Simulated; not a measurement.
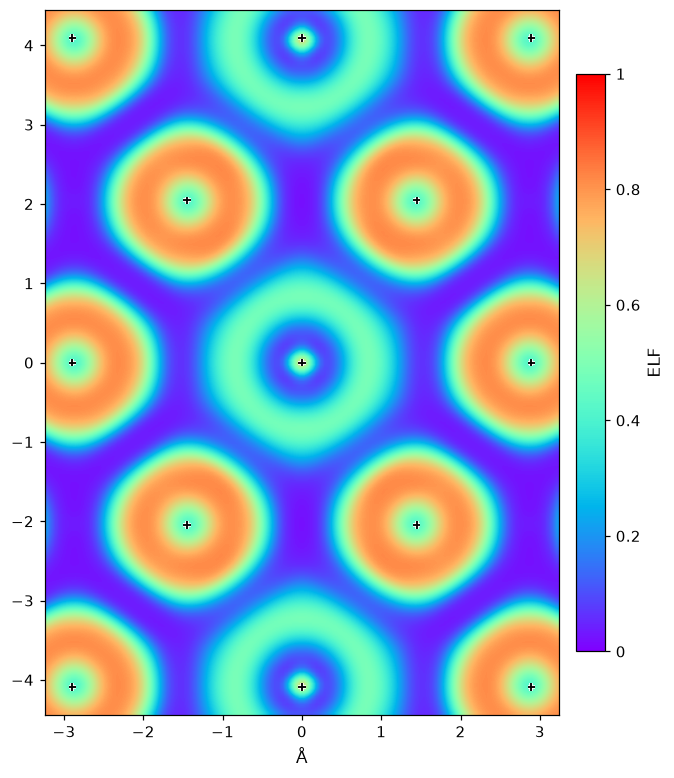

The ELF on a plane through atoms (crosses mark nuclei in the plane).

All numbers below come from DFT PBE, spin-orbit coupling, plane waves, PAW.

Candidates:
A. HfO₂ (slab), a = 3.60 Å, b = 3.60 Å, c = 26.04 Å, α = 90.00°, β = 90.00°, γ = 120.00°. Built by placing these elements on a known structure type.
B. ReB₂ (slab), a = 2.91 Å, b = 2.91 Å, c = 28.48 Å, α = 90.00°, β = 90.00°, γ = 120.00°. 
C. BiF₃, a = 5.79 Å, b = 5.79 Å, c = 5.79 Å, α = 90.00°, β = 90.00°, γ = 90.00°. Space group Fm-3m; a generated structure, not necessarily the stable one; built by placing these elements on a known structure type.

> Which candidate gave the map?

Candidate C: BiF₃ on the (110) plane of the conventional cell, which holds Bi and F. Bi–F (2.51 Å): the ELF is about 0.15 at the midpoint (no shared electron pair shows on this line).

Time and hardware: 3 timed runs behind this (PBE single point with spin-orbit coupling; inputs of 4 to 12 atoms) took 8.7 s to 24 min of wall time each, on 2 threads of Arm Neoverse V1 or Arm Neoverse V2. The hosts were shared, so the times are rough. The program was a development build.
